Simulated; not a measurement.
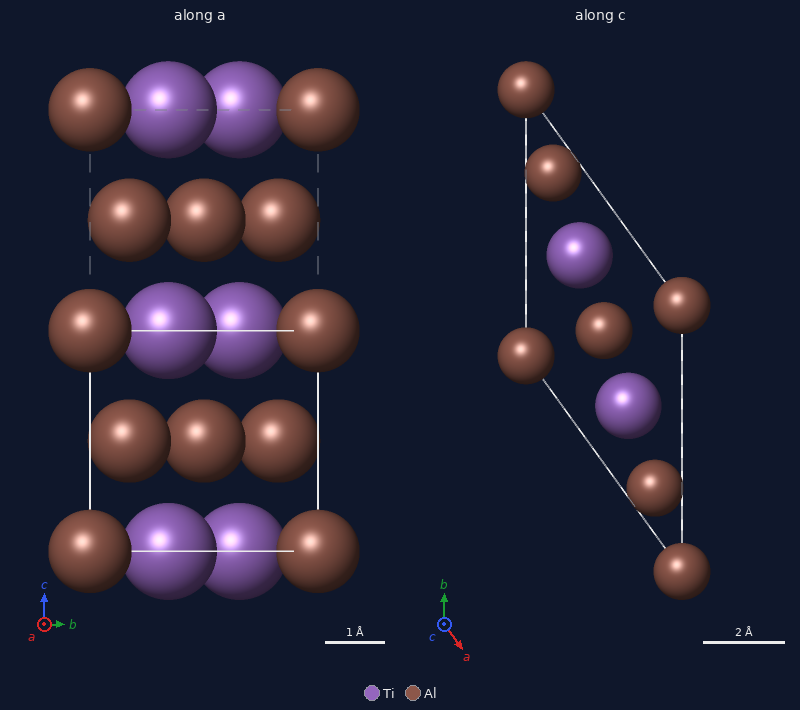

Figure: spheres-only view along the a axis and along the c axis. The simulation cell (solid box) is repeated to 1×1×2 cells.

Full input:
```yaml
crystal:
  lattice:
    - [2.0478506364, -6.3275905054, 0.0]
    - [2.0478506364, 6.3275905054, 0.0]
    - [0.0, 0.0, 3.7738037293]
  atoms:
    - { symbol: Ti, position: [0.6562199823, 0.3437800177, 0.0] }
    - { symbol: Ti, position: [0.3437800177, 0.6562199823, 0.0] }
    - { symbol: Al, position: [0.0, 0.0, 0.0] }
    - { symbol: Al, position: [0.8270962381, 0.1729037619, 0.5] }
    - { symbol: Al, position: [0.1729037619, 0.8270962381, 0.5] }
    - { symbol: Al, position: [0.5, 0.5, 0.5] }
basis:
  ecutwfc: 420
kpoints:
  mp_grid: { grid: [14, 14, 12] }
hamiltonian:
  xc: pbesol
scf:
  occupations: { method: gaussian, width: 0.15 }
output:
  forces: true
  stress: true
  eigenvalues: true
```
Run as:
```sh
dft run input.yaml --threads 2 --pin off --max-ram 5120MiB --backend cpu --events-out ev --progress --plain --runs-dir out
```

The calculation used DFT PBEsol, scalar-relativistic, plane waves, PAW, with a basis cut at 420 eV, a 14×14×12 mesh of k-points, Gaussian smearing of 0.15 eV, no spin polarisation.

> Does it come out as a metal, or with a gap?

No gap: in this calculation bands cross the Fermi level.

> Give the pressure and its sign.

The computed pressure is -4.7 GPa (stretched: it would shrink). The stress isn't hydrostatic: its largest component is 8.5 GPa in size.

Starting structure: a structure as deposited in the Crystallography Open Database. The cell was then strained or its atoms displaced on purpose. It was run through an electronic-structure code as a DFT input.

At this level of theory the run's own cell isn't at rest (stretched, at -5 GPa), so its distances can differ from those at equilibrium, the more so the softer the solid.

The PBEsol single point behind this (6 atoms in its input) took 45 s on 2 threads of Arm Neoverse N1, with a peak memory of 0.89 GiB. The host was shared, and the program was a development build.
